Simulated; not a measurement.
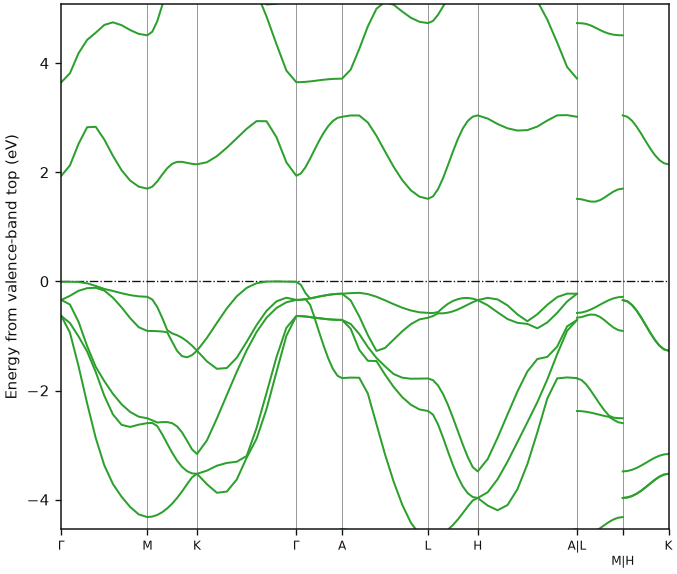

Band structure. Energies are counted from the top of the valence band.

System: CdI2-type SnS2, space group P-3m1 (No. 164), 3 atoms in the cell, relaxed with r2SCAN+rVV10; a = 3.661 Å, c = 5.962 Å (hexagonal axes).

Method: PBE, built-in PAW set, no spin polarisation, no spin-orbit coupling, 12×12×4 k mesh, 420 eV cutoff, Fermi-Dirac smearing of 0.02 eV.

**Read off the fundamental gap and say whether it is direct.**

The bands leave a gap. The gap along this path is 1.46 eV and indirect, from the valence-band top between K and Γ to the conduction-band bottom between L and M; the smallest direct gap is 1.92 eV, between L and M. At L the lowest conduction band lies only 0.05 eV higher. At Γ the top valence band lies only 0.01 eV lower.

**What are the direct gaps at M, A and K?**

The direct gaps are 1.98 eV at M, 3.24 eV at A and 3.42 eV at K.

Spin-orbit coupling is left out, which matters for Sn. LDA, GGA and most meta-GGA functionals understate gaps. The cell is at 3 GPa in this functional.

Run time: the PBE band structure behind this (3 atoms in its input) took 6.8 s on 2 threads of Arm Neoverse N1, with a peak memory of 0.41 GiB. The command was `dft run input.yaml --threads 2 --pin off --max-ram 2211MiB --backend cpu --events-out ev --progress --plain --runs-dir out`. The host was shared, and the program was a development build.
